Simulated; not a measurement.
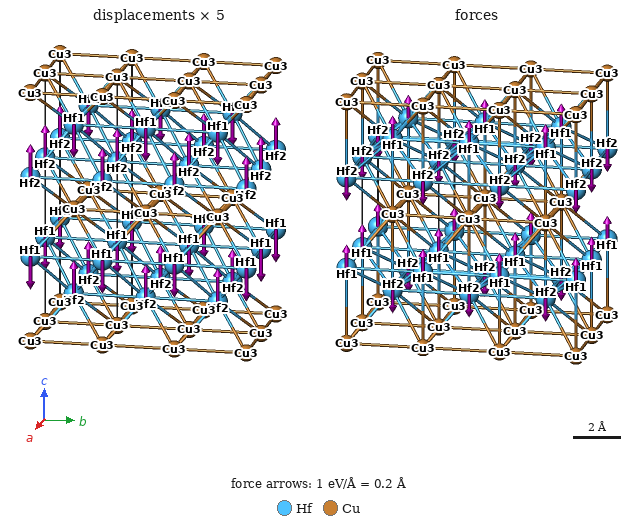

Left: a symmetric starting cell of Hf2Cu, with purple arrows for the displacements applied to it (without the part that the change of the cell carries along). Right: the displaced structure with the computed forces. Besides, the cell is strained by −2.8 % along c and +6.2 % across it (volume +9.8 %). The picture is a ball-and-stick view of the conventional cell (2 times the calculation's cell), repeated 2 × 3 × 1 with one cell outlined, seen slightly off an axis. Lengths and directions refer to the drawn axes.

Computed with DFT PBE, scalar-relativistic, plane waves, PAW. (plane-wave cutoff 420 eV; k-point mesh 18 × 18 × 18; occupations gaussian; smearing width 0.1 eV; no spin polarisation)

### Describe the distortion and the response.

The Hf atoms are displaced by 0.30 Å relative to the cell: Hf1 0.30 Å along −c. No relaxation follows. The starting cell wasn't computed here and needn't be at equilibrium, so the pressure needn't be due to the change alone. The pressure is 3.6 GPa (not all of it need come from the change, since the unchanged cell can be under pressure at this level too). The principal stresses (compression positive) are 1.0 GPa along c and 5.0 GPa across it. The largest forces, 5.3 eV/Å, act on Hf1 and Hf2; on Hf2 it points along −c. The forces point straight back along the displacements (cosine −1.00). Among the bonded contacts that change: Cu–Hf 3.785 → 3.383 Å, Hf–Hf 3.006 → 2.739 Å, Cu–Hf 2.863 → 3.129 Å, Hf–Hf 3.170 → 3.367 Å. The space group stays I4/mmm (No. 139).

The PBE single point behind this (3 atoms in its input) took 2.4 min of wall time on one thread (processor not recorded). Command: `dft run input.yaml --threads 1 --pin off --max-ram 1331MiB --backend cpu --events-out ev --progress --plain --runs-dir out`. The program was a development build.
